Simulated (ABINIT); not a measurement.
# Optical-spectrum calculation of Pa (part 2 of 2)

Pa (I4/mmm, 1 atom in the cell); Kohn-Sham DFT of a periodic cell, LDA, PseudoDojo NC SR LDA v0.4.1 standard with unnamed-code NC actinides, no spin polarisation (ABINIT 10.8.3); cutoff 1795.95 eV, 16×16×16 k-mesh, fermi-dirac of 0.136 eV. The structure derives from an entry of the Crystallography Open Database.

## What the program printed, continued
```
 cartesian coordinates (angstrom) at end:
    1      0.00000000000000     0.00000000000000     0.00000000000000

 cartesian forces (hartree/bohr) at end:
    1      0.00000000000000     0.00000000000000     0.00000000000000
 frms,max,avg= 0.0000000E+00 0.0000000E+00   0.000E+00  0.000E+00  0.000E+00 h/b

 cartesian forces (eV/Angstrom) at end:
    1      0.00000000000000     0.00000000000000     0.00000000000000
 frms,max,avg= 0.0000000E+00 0.0000000E+00   0.000E+00  0.000E+00  0.000E+00 e/A
 length scales=  6.071867808322  6.071867808322  6.071867808322 bohr
              =  3.213094069600  3.213094069600  3.213094069600 angstroms
 Fermi (or HOMO) energy (hartree) =   0.71081   Average Vxc (hartree)=  -0.48881
 Eigenvalues (hartree) for nkpt= 349  k points:
 kpt#   1, nband= 23, wtk=  0.00024, kpt=  0.0000  0.0000  0.0000 (reduced coord)
  -9.99966   -6.40346   -6.40346   -6.40187   -2.59223   -2.59074   -2.59036   -2.59036
  -2.58988   -0.83454    0.10311    0.10311    0.11940    0.53982    0.69936    0.69936
   0.70659    0.73313    0.78028    0.78029    0.81372    0.81432    0.81904
      occupation numbers for kpt#   1
   2.00000    2.00000    2.00000    2.00000    2.00000    2.00000    2.00000    2.00000
   2.00000    2.00000    2.00000    2.00000    2.00000    2.00000    1.81626    1.81626
   1.39861    0.02272    0.00000    0.00000    0.00000    0.00000    0.00000
 prteigrs : prtvol=0 or 1, do not print more k-points.

--- !EnergyTerms
iteration_state     : {dtset: 1, }
comment             : Components of total free energy in Hartree
kinetic             :  1.29359552692602E+02
hartree             :  1.24765439964820E+02
xc                  : -5.73798738367133E+01
Ewald energy        : -2.50995353818785E+02
psp_core            :  6.24095244841499E+00
local_psp           : -4.24058366390847E+02
non_local_psp       :  1.97824706795450E+00
internal            : -4.70089401872554E+02
'-kT*entropy'       : -5.46275937790263E-03
total_energy        : -4.70094864631932E+02
total_energy_eV     : -1.27919329337516E+04
band_energy         : -8.23851415765279E+01
...

 Cartesian components of stress tensor (hartree/bohr^3)
  sigma(1 1)=  2.20324879E-04  sigma(3 2)=  0.00000000E+00
  sigma(2 2)=  2.20324879E-04  sigma(3 1)=  0.00000000E+00
  sigma(3 3)=  3.35753780E-04  sigma(2 1)=  0.00000000E+00

-Cartesian components of stress tensor (GPa)         [Pressure= -7.6142E+00 GPa]
- sigma(1 1)=  6.48218173E+00  sigma(3 2)=  0.00000000E+00
- sigma(2 2)=  6.48218173E+00  sigma(3 1)=  0.00000000E+00
- sigma(3 3)=  9.87821726E+00  sigma(2 1)=  0.00000000E+00

================================================================================
== DATASET  2 ==================================================================

--- !DatasetInfo
iteration_state: {dtset: 2, }
dimensions: {natom: 1, nkpt: 349, mband: 28, nsppol: 1, nspinor: 1, nspden: 1, mpw: 4360, }
cutoff_energies: {ecut:  66.0, pawecutdg:  -1.0, }
electrons: {nelect:   3.10000000E+01, charge:   0.00000000E+00, occopt:   3.00000000E+00, tsmear:   4.99790782E-03, }
meta: {optdriver: 0, ionmov: 0, optcell: 0, iscf: -3, paral_kgb: 0, }
...

 mkfilename : getden/=0, take file _DEN from output of DATASET   1.

 Exchange-correlation functional for the present dataset will be:
  LDA: Perdew-Wang 92 LSD fit to Ceperley-Alder data - ixc=7
  J.P.Perdew and Y.Wang, PRB 45, 13244 (1992)

 Real(R)+Recip(G) space primitive vectors, cartesian coordinates (Bohr,Bohr^-1):
 R(1)= -3.7085875  3.7085875  3.0594666  G(1)=  0.0000000  0.1348222  0.1634272
 R(2)=  3.7085875 -3.7085875  3.0594666  G(2)=  0.1348222  0.0000000  0.1634272
 R(3)=  3.7085875  3.7085875 -3.0594666  G(3)=  0.1348222  0.1348222  0.0000000
 Unit cell volume ucvol=  1.6831498E+02 bohr^3
 Angles (23,13,12)=  1.04707865E+02  1.04707865E+02  1.19486507E+02 degrees

 getcut: wavevector=  0.0000  0.0000  0.0000  ngfft=  48  48  48
         ecut(hartree)=     66.000   => boxcut(ratio)=   2.16172
--------------------------------------------------------------------------------

================================================================================

--- !BeginCycle
iteration_state: {dtset: 2, }
solver: {iscf: -3, nstep: 120, nline: 4, wfoptalg: 0, }
tolerances: {tolwfr: 1.00E-12, }
...

     iter   Etot(hartree)      deltaE(h)  residm     vres2
 Non-SCF case, kpt    1 (  0.00000  0.00000  0.00000), residuals and eigenvalues=
  7.28E-13  7.06E-13  6.98E-13  8.78E-13  1.97E-13  2.17E-13  1.76E-13  1.62E-13
  4.05E-13  5.56E-13  4.62E-13  2.18E-13  5.40E-13  3.71E-13  4.47E-13  1.19E-13
  5.61E-13  6.74E-13  2.03E-13  9.58E-13  3.32E-13  4.89E-13  5.14E-13  4.24E-13
  1.94E-13  3.93E-13  2.65E-10  1.02E-04
 -9.9997E+00 -6.4035E+00 -6.4035E+00 -6.4019E+00 -2.5922E+00 -2.5907E+00
 -2.5904E+00 -2.5904E+00 -2.5899E+00 -8.3454E-01  1.0311E-01  1.0311E-01
  1.1940E-01  5.3982E-01  6.9936E-01  6.9936E-01  7.0659E-01  7.3313E-01
  7.8028E-01  7.8028E-01  8.1351E-01  8.1372E-01  8.1721E-01  8.2757E-01
  8.2757E-01  9.8434E-01  1.2540E+00  1.2542E+00
 prteigrs : prtvol=0 or 1, do not print more k-points.

--- !ResultsGS
iteration_state: {dtset: 2, }
comment   : Summary of ground state results
lattice_vectors:
- [ -3.7085875,   3.7085875,   3.0594666, ]
- [  3.7085875,  -3.7085875,   3.0594666, ]
- [  3.7085875,   3.7085875,  -3.0594666, ]
lattice_lengths: [   6.07187,    6.07187,    6.07187, ]
lattice_angles: [104.708, 104.708, 119.487, ] # degrees, (23, 13, 12)
lattice_volume:   1.6831498E+02
convergence: {deltae:  0.000E+00, res2:  0.000E+00, residm:  9.999E-13, diffor:  0.000E+00, }
etotal    :  -4.70094865E+02
entropy   :   0.00000000E+00
fermie    :   7.10812131E-01
cartesian_stress_tensor: null
pressure_GPa: null
xred      :
- [  0.0000E+00,   0.0000E+00,   0.0000E+00, Pa]
cartesian_forces: null
force_length_stats: {min: null, max: null, mean: null, }
...

 Integrated electronic density in atomic spheres:
 ------------------------------------------------
 Atom  Sphere_radius  Integrated_density
    1        2.00000         25.01559955
================================================================================

 ----iterations are completed or convergence reached----

 Mean square residual over all n,k,spin=   52.325E-14; max=  99.991E-14
 reduced coordinates (array xred) for    1 atoms
       0.000000000000      0.000000000000      0.000000000000

 cartesian coordinates (angstrom) at end:
    1      0.00000000000000     0.00000000000000     0.00000000000000
 length scales=  6.071867808322  6.071867808322  6.071867808322 bohr
              =  3.213094069600  3.213094069600  3.213094069600 angstroms
 Eigenvalues (hartree) for nkpt= 349  k points:
 kpt#   1, nband= 28, wtk=  0.00024, kpt=  0.0000  0.0000  0.0000 (reduced coord)
  -9.99966   -6.40346   -6.40346   -6.40187   -2.59223   -2.59074   -2.59036   -2.59036
  -2.58988   -0.83454    0.10311    0.10311    0.11940    0.53982    0.69936    0.69936
   0.70659    0.73313    0.78028    0.78028    0.81351    0.81372    0.81721    0.82757
   0.82757    0.98434    1.25405    1.25416
      occupation numbers for kpt#   1
   2.00000    2.00000    2.00000    2.00000    2.00000    2.00000    2.00000    2.00000
   2.00000    2.00000    2.00000    2.00000    2.00000    2.00000    1.81626    1.81626
   1.39861    0.02272    0.00000    0.00000    0.00000    0.00000    0.00000    0.00000
   0.00000    0.00000    0.00000    0.00000
 prteigrs : prtvol=0 or 1, do not print more k-points.

--- !EnergyTerms
iteration_state     : {dtset: 2, }
comment             : Components of total free energy in Hartree
kinetic             :  1.29359552559774E+02
hartree             :  1.24765439964820E+02
xc                  : -5.73798738367133E+01
Ewald energy        : -2.50995353818785E+02
psp_core            :  6.24095244841499E+00
local_psp           : -4.24058366390847E+02
non_local_psp       :  1.97824711404406E+00
internal            : -4.70089401959292E+02
'-kT*entropy'       : -5.46275931509936E-03
total_energy        : -4.70094864718608E+02
...

--- !EnergyTermsDC
iteration_state     : {dtset: 2, }
comment             : '"Double-counting" decomposition of free energy'
band_energy         : -8.23851415314882E+01
Ewald energy        : -2.50995353818785E+02
psp_core            :  6.24095244841499E+00
xc_dc               : -1.42949858970772E+02
internal            : -4.70089401872631E+02
'-kT*entropy'       : -5.46275931509936E-03
total_energy_dc     : -4.70094864631946E+02
...

================================================================================
== DATASET  3 ==================================================================

--- !DatasetInfo
iteration_state: {dtset: 3, }
dimensions: {natom: 1, nkpt: 349, mband: 24, nsppol: 1, nspinor: 1, nspden: 1, mpw: 4360, }
cutoff_energies: {ecut:  66.0, pawecutdg:  -1.0, }
electrons: {nelect:   3.10000000E+01, charge:   0.00000000E+00, occopt:   3.00000000E+00, tsmear:   4.99790782E-03, }
meta: {optdriver: 8, wfk_task: 7, }
...

 mkfilename : getwfk/=0, take file _WFK from output of DATASET   2.

 Exchange-correlation functional for the present dataset will be:
  LDA: Perdew-Wang 92 LSD fit to Ceperley-Alder data - ixc=7
  J.P.Perdew and Y.Wang, PRB 45, 13244 (1992)

--------------------------------------------------------------------------------

 Computation of velocity matrix elements (DDK)

 Parameters extracted from the Abinit header:
    ecut:     66.0
    nkpt:    4096
    mband:   28
    nsppol:  1
    nspinor: 1
    useylm:  0
    inclvkb: 2
    bmin: 1, bmax: 28
    Computing diagonal and off-diagonal matrix elements
    Between band index bmin: 1, bmax: 28

== END DATASET(S) ==============================================================
================================================================================

 -outvars: echo values of variables after computation  --------
            acell      6.0718678083E+00  6.0718678083E+00  6.0718678083E+00 Bohr
           etotal1    -4.7009486463E+02
           etotal2    -4.7009486463E+02
           etotal3     0.0000000000E+00
            fcart1     0.0000000000E+00  0.0000000000E+00  0.0000000000E+00
            fcart3     0.0000000000E+00  0.0000000000E+00  0.0000000000E+00
            rprim     -6.1078199320E-01  6.1078199320E-01  5.0387569270E-01
                       6.1078199320E-01 -6.1078199320E-01  5.0387569270E-01
                       6.1078199320E-01  6.1078199320E-01 -5.0387569270E-01
           strten1     2.2032487862E-04  2.2032487862E-04  3.3575378015E-04
                       0.0000000000E+00  0.0000000000E+00  0.0000000000E+00
           strten3     0.0000000000E+00  0.0000000000E+00  0.0000000000E+00
                       0.0000000000E+00  0.0000000000E+00  0.0000000000E+00
 Calculation completed.
```

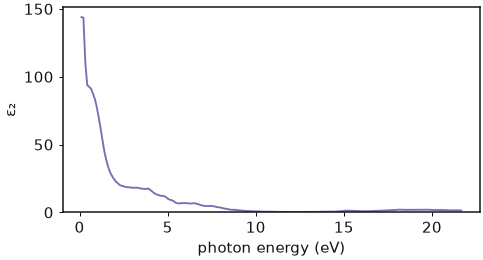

Figure 1. Imaginary part of the dielectric function (first component that the program prints). The highest peak, 144.0, lies at 0.11 eV.

This output came from the following input.

## The input
```
ndtset 3

pp_dirpath "./"
pseudos "Pa.upf"

acell 3.2130940696 3.2130940696 3.2130940696 Angstrom
rprim
    -0.6107819932     0.6107819932     0.5038756927
     0.6107819932    -0.6107819932     0.5038756927
     0.6107819932     0.6107819932    -0.5038756927
ntypat 1
znucl 91
natom 1
typat 1
xred
            0.0            0.0            0.0

ecut 66.0

ngkpt 16 16 16
nshiftk 1
shiftk 0.0 0.0 0.0
istwfk *1

ixc 7

occopt 3
tsmear 0.136 eV

nstep 80

iomode 3
prteig 0
prtebands 0

nband1 23
tolvrs1 1.0e-12
prtden1 1
prtwf1 0
kptopt1 1

iscf2 -3
getden2 1
nband2 28
nbdbuf2 4
tolwfr2 1.0e-12
nstep2 120
prtden2 0
kptopt2 1

optdriver3 8
wfk_task3 "wfk_optics_fullbz"
getwfk3 2
nband3 24
kptopt3 1
prtevk3 1
inclvkb3 2
```

## File optic.abi
```
&FILES
 ddkfile_1 = 'runo_DS3_1_EVK.nc',
 ddkfile_2 = 'runo_DS3_2_EVK.nc',
 ddkfile_3 = 'runo_DS3_3_EVK.nc',
 wfkfile = 'runo_DS3_WFK.nc'
/
&PARAMETERS
 broadening = 0.005512,
 domega = 0.002,
 maxomega = 0.8,
 scissor = 0.000000,
 tolerance = 0.002
/
&COMPUTATIONS
 num_lin_comp = 2,
 lin_comp = 11,33,
 num_nonlin_comp = 0
/
```

Launched with:
```bash
mpirun --bind-to none -np 4 abinit run.abi > log 2>&1
optic optic.abi > optic.log 2>&1
```

## Key numbers

```csv
quantity,value
outcome,converged
space group (tolerance 0.01 Å),I4/mmm (139)
electrons treated,31
free energy,−12791.9329 eV
Fermi energy of the self-consistent step,19.342 eV
gap on the k-point mesh,none (metallic)
pressure,−7.61 GPa
largest force (length of the vector),under 0.001 eV/Å
hardware,"4 threads of AMD EPYC 7571, 128 GiB of memory available, shared host"
wall time,40 min (CPU time 2.6 h)
peak memory,10 GiB
```

## Remarks

Further notes kept with the run: Slow version without MPI-IO support. Processors send data to master. Points of doubt noted for this run: no intraband term. Spin–orbit coupling is left out, which matters for Pa. The cell is under a tension of 7.6 GPa at this level, so it is not at its volume of zero pressure.
